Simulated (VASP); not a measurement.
Geometry relaxation of Si

- system: Si (1 atom in the cell)
- method: Kohn-Sham DFT of a periodic cell, r2SCAN, VASP PAW PBE potentials, recommended, no spin polarisation (VASP 6.6.1)

The structure derives from a Materials Project entry. It belongs to a series of runs on one base structure; here: cell strained at random at fixed volume.

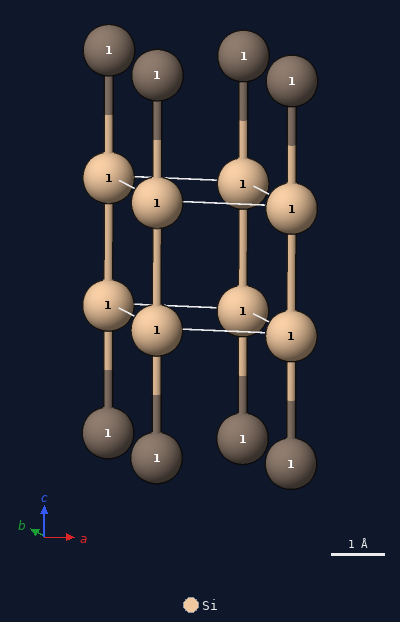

The starting structure (ball-and-stick view of the cell of the calculation, seen slightly off an axis; neighbours outside the cell are drawn fainter; atoms are numbered from 1 in the order of the input).

**INCAR**
```
ENCUT = 520.000000
SIGMA = 0.050000
EDIFF = 1.00e-06
EDIFFG = -5.00e-03
ALGO = Normal
METAGGA = R2SCAN
PREC = Accurate
IBRION = 2
ISIF = 2
ISMEAR = 0
NELM = 80
NSW = 60
LASPH = .TRUE.
LCHARG = .FALSE.
LWAVE = .FALSE.
LMIXTAU = .TRUE.
LREAL = .FALSE.
```

**KPOINTS**
```
KPOINTS created by Atomic Simulation Environment
0
Gamma
9 9 8
0 0 0
```

**POSCAR**
```
Si
1.0
    2.6044910000      0.0051710000     -0.0114580000
   -1.2977680000      2.2582760000     -0.0087210000
   -0.0107840000     -0.0157040000      2.4911460000
Si
1
Direct
   -0.0120970000     -0.0127870000     -0.0156780000
```

Hardware: 1 thread of Intel Xeon (Sapphire Rapids), 256 GiB of memory available, shared host.

Command:
```bash
python run.py
```

**OSZICAR**
```
N       E                     dE             d eps       ncg     rms          rms(c)
DAV:   1    -0.489334521809E+01   -0.48933E+01   -0.18602E+03  4134   0.523E+02
DAV:   2    -0.877471255716E+01   -0.38814E+01   -0.36057E+01  5382   0.445E+01
DAV:   3    -0.881390645235E+01   -0.39194E-01   -0.39140E-01  4764   0.477E+00
DAV:   4    -0.881397965516E+01   -0.73203E-04   -0.73201E-04  5706   0.220E-01
DAV:   5    -0.881397978485E+01   -0.12969E-06   -0.13039E-06  4896   0.639E-03    0.384E+00
DAV:   6    -0.823459099222E+01    0.57939E+00   -0.17538E-01  4728   0.307E+00    0.255E+00
DAV:   7    -0.892941441422E+01   -0.69482E+00   -0.10517E-01  4098   0.264E+00    0.338E-01
DAV:   8    -0.829753075189E+01    0.63188E+00   -0.11178E-01  4164   0.260E+00    0.105E-01
DAV:   9    -0.829949240448E+01   -0.19617E-02   -0.40106E-03  4782   0.590E-01    0.427E-02
DAV:  10    -0.829925137464E+01    0.24103E-03   -0.10823E-04  5364   0.124E-01    0.250E-02
DAV:  11    -0.829955675783E+01   -0.30538E-03   -0.22112E-04  4458   0.133E-01    0.564E-03
DAV:  12    -0.829962075890E+01   -0.64001E-04   -0.14161E-04  4884   0.973E-02    0.820E-03
DAV:  13    -0.829961331494E+01    0.74440E-05   -0.28002E-06  5286   0.196E-02    0.776E-03
DAV:  14    -0.829961990881E+01   -0.65939E-05   -0.12236E-06  4254   0.165E-02    0.660E-03
DAV:  15    -0.829962443832E+01   -0.45295E-05   -0.64222E-06  4062   0.236E-02    0.229E-03
DAV:  16    -0.829962477662E+01   -0.33830E-06   -0.17887E-07  2142   0.525E-03
   1 F= -.82996248E+01 E0= -.82993207E+01  d E =-.829962E+01
```

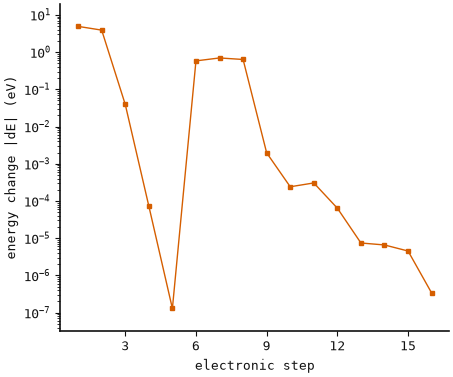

Convergence of the self-consistent field: energy change |dE| against the electronic step. It takes 16 electronic steps. The density is held fixed in the first few steps, and dE rises again when its update begins.

**Summary**

- outcome: converged
- space group (tolerance 0.01 Å): C2/m (12)
- electrons treated: 4
- free energy: −8.2996 eV
- Fermi energy: 9.691 eV
- gap on the k-point mesh: none (metallic)
- pressure: 0.90 GPa
- final volume: 14.67 Å³
- largest force (length of the vector): under 0.001 eV/Å
- wall time: 66 s
- peak memory: 0.13 GiB
